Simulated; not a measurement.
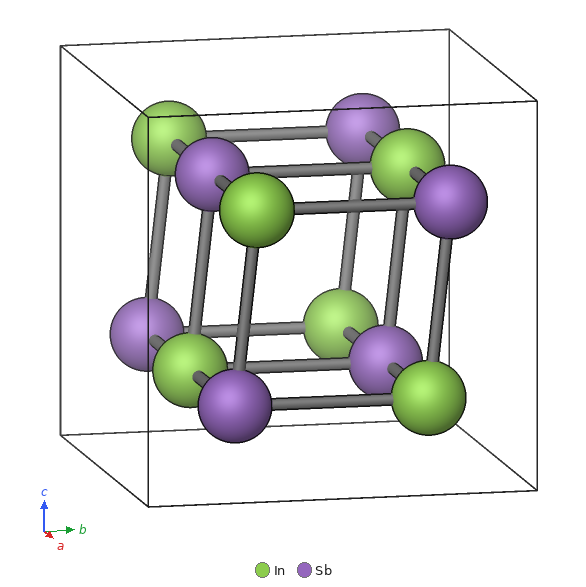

Structure drawing (ball-and-stick), viewed slightly off an axis. The parallelepiped is the conventional unit cell.

Cell constants: a = 6.13 Å, b = 6.16 Å, c = 6.13 Å, α = 90.00°, β = 90.00°, γ = 90.00°.

Bond cut-offs: In–Sb up to 3.65 Å (cut-off distances).

> What is the chemical formula?

InSb. The cell holds 4 In, 4 Sb, counting shared atoms by their share.

> What are the crystal system and the lattice centring?

Base-centred orthorhombic.

> Identify the space group.

Cmcm (No. 63), with In on 4c and Sb on 4c.

> In how many dimensions do the bonds extend?

The bonds build a three-dimensional framework.

The cell started as a structure listed in the Materials Project. Earlier steps of the study may have refined or changed the cell and positions. It was run through an electronic-structure code as a DFT input.

The HSE06 single point behind this (4 atoms in its input) took 12 min (wall time) on one thread of Intel Xeon at 2.5 GHz (Skylake/Cascade Lake), with a peak memory of 2.2 GiB. The host was shared, and the program was a development build.
